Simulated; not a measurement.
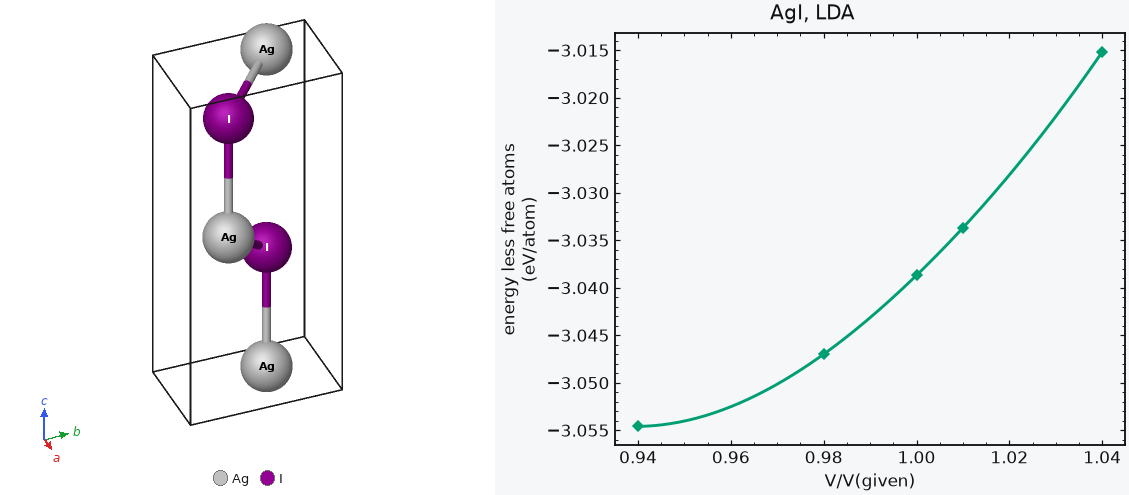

The plot gives the computed energy less free atoms against V/V(given) for AgI, space group P6_3mc (No. 186). The conventional cell is drawn beside the plot.

The given structure:
```
CELL_PARAMETERS angstrom
4.58000 0.00000 0.00000
-2.29000 3.96640 0.00000
0.00000 0.00000 7.51000
ATOMIC_POSITIONS crystal
Ag 0.33333 0.66667 0.00000
Ag 0.66667 0.33333 0.50000
I 0.33333 0.66667 0.37500
I 0.66667 0.33333 0.87500
```

Computed with an electronic-structure code: periodic Kohn-Sham DFT of a crystal at fixed atoms, scaled to the stated factor times the given cell; pressure positive in compression, energy less spherical unpolarised free atoms. Level: LDA.

method all-electron LAPW; relativity scalar; k mesh 8×8×4; occupations Fermi–Dirac; smearing width 0.02 eV; basis error target 1 (meV/atom); nucleus Gaussian.

V(given) is 34.11 Å³/atom.

From this curve and the settings, what does the calculation give for the pressure at the same points?

The pressure falls from −0.103 GPa at V/V(given) 0.94 to −3.243 GPa at 1.04.

```tsv
V/V(given)	pressure (GPa)
0.94	-0.103
0.98	-1.619
1.00	-2.236
1.01	-2.515
1.04	-3.243
```

Caveats: no spin-orbit coupling on heavy atoms; the volumes run don't bracket the minimum of the energy, so any equilibrium value is extrapolated; shape and atomic fractions are frozen while scaling, which makes layered, chain and framework solids too stiff.

Run times: 5 timed runs behind this (inputs of 4 atoms) took 2.3 to 3.4 min of wall time each (median 2.4 min), on one thread of Arm Neoverse V1. Launch command: `dft run input.yaml --threads 1 --pin off --max-ram 4096MiB --backend cpu --events-out ev --progress --plain --runs-dir out`. The hosts were shared with other jobs. The program was a development build.
